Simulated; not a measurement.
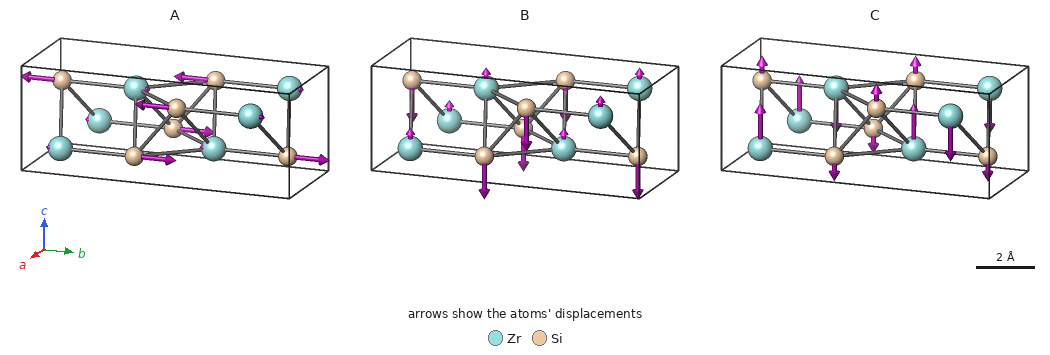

Three optical modes of crystalline ZrSi at the zone centre, in no order. The purple arrows are the displacements of the atoms (eigenvector over the root of the mass), of arbitrary overall length and sign. Style: ball-and-stick. Shown: the conventional cell (2 times the calculation's cell), slightly off an axis. Lengths and directions refer to the drawn axes.

Theory: DFT PBE, scalar-relativistic, plane waves, PAW. (plane-wave cutoff 420 eV; k-point mesh 14 × 14 × 12; occupations fermi dirac; smearing width 0.15 eV; no spin polarisation)

The frequencies depend somewhat on the k-mesh and the smearing.

**Rank the modes by frequency, softest first.**

C (156 cm⁻¹), B (303 cm⁻¹), A (356 cm⁻¹). C, B₃g: All motion is along c; atoms of one kind move against one another, with no net shift of any sublattice; the kinetic energy is shared as Zr 93 %, Si 7 %. B, B₁u: The Si sublattice moves against the Zr sublattice, along c; the kinetic energy is shared as Si 76 %, Zr 24 %. A, A_g: All motion is along b; atoms of one kind move against one another, with no net shift of any sublattice; the kinetic energy is shared as Si 94 %, Zr 6 %. The crystal is metallic in this run.

Run time: the PBE phonon run behind this needed 25 min on one thread of AMD EPYC 9R45 (Zen 5), with a peak memory of 2.1 GiB. Command: `dft run input.yaml --threads 1 --pin off --max-ram 2560MiB --backend cpu --events-out ev --progress --plain --runs-dir out`. The host was shared, and the program was a development build.
